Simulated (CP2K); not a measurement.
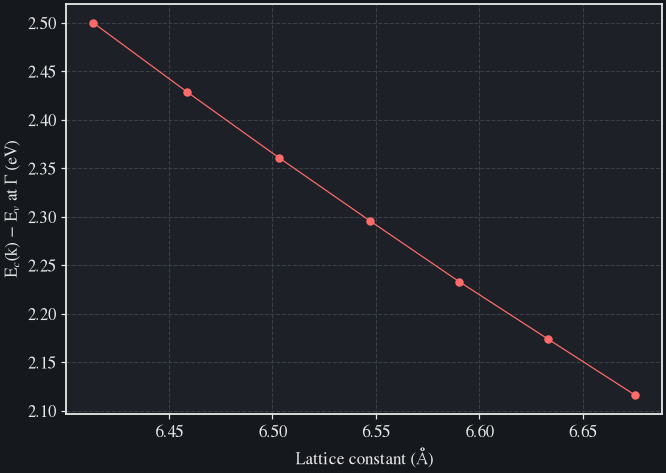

Lowest conduction level at Γ, counted from the valence-band top at Γ.

System: antifluorite-type Na₂S, space group Fm-3m (No. 225), 3 atoms in the primitive cell. The cell is scaled uniformly. CP2K; PBEsol, POTENTIAL_UZH S GTH-PBE-q6, Na GTH-PBE-q9; TZVP-MOLOPT-PBE-GTH basis, no spin polarisation, no spin-orbit coupling, 7×7×7 k mesh, Fermi-Dirac smearing of 0.05 eV.

**How does this level move from a = 6.413 Å to a = 6.675 Å?**

Γ falls by 0.38 eV.

**What is the deformation potential dE/d ln V?**

A straight line against ln V has a slope of −3.2 eV at Γ.

The values:
| cell | Γ (eV) |
| --- | --- |
| a = 6.413 Å | 2.50 |
| a = 6.459 Å | 2.43 |
| a = 6.503 Å | 2.36 |
| a = 6.547 Å | 2.30 |
| a = 6.590 Å | 2.23 |
| a = 6.633 Å | 2.17 |
| a = 6.675 Å | 2.12 |

The potentials were made for another functional. The basis of atomic orbitals isn't converged, which shifts gaps and empty levels. LDA, GGA and most meta-GGA functionals understate gaps.

Time and hardware: 7 timed runs behind this (PBEsol single point; inputs of 3 atoms) took 46 to 65 s of wall time each (median 56 s), on one thread of AMD EPYC 7R43 (Zen 3). Launch command of the longest: `OMP_NUM_THREADS=1 cp2k.psmp -i na2s_eos.inp -o na2s_eos.out`. The hosts were shared with other jobs, which can slow a run.
